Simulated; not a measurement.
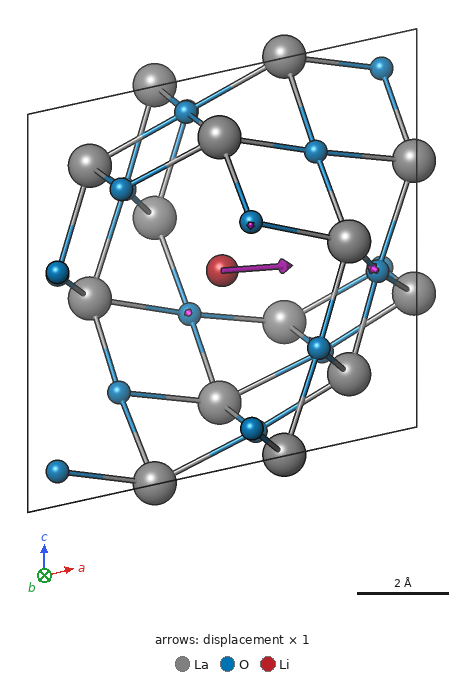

A relaxation of a defect cell of composition LiLa$_{12}$O$_{18}$. The starting structure is drawn; purple arrows show the displacements, at their true length.

Style: ball-and-stick. Shown: the cell of the calculation (origin shifted), along the b axis.

Atoms near the defect were shaken at random by about 0.05 Å in each direction, so part of the fall in energy undoes that.

Computed with DFT PBE, scalar-relativistic, plane waves, PAW. Settings: plane-wave cutoff 420 eV; k-point mesh 2 × 2 × 2; occupations gaussian; smearing width 0.02 eV; mesh shifted by (0.5, 0.5, 0.5); collinear spin; atoms relaxed in a fixed cell; force threshold 0.03 eV/Å; at most 40 steps.

Question: Atoms of which element are displaced furthest, and by how much?

Answer: Lithium: up to 1.89 Å, against 0.47 Å for oxygen.

Question: What did the optimiser do to the structure, and how much energy did it gain?

Answer: The Li atom moves most: 1.89 Å roughly along [3 1 0]. By element the largest moves are Li 1.89 Å, O 0.47 Å, La 0.11 Å. The cell doesn't change. Near-neighbour distances that change, for instance: La–Li 4.829 → 3.030 Å, Li–O 3.583 → 1.890 Å, Li–O 3.437 → 1.890 Å, La–Li 3.623 → 3.030 Å. New bonds form, among them: Li–O (3.44 → 1.89 Å), Li–O (3.58 → 1.89 Å). Bond angles that change, for instance: O–La–O 82.1° → 67.8°, O–La–O 140.2° → 126.5°, O–La–O 139.5° → 127.1°. The energy falls by 1.750 eV per cell of the calculation in 15 geometry steps. Largest force component: 0.87 eV/Å at the start, 0.0041 eV/Å at the end. The program noted that the starting moments weren't kept. The run took 8.8 min on 8 threads of Arm Neoverse V1, on a shared host, peak memory 4.1 GiB.
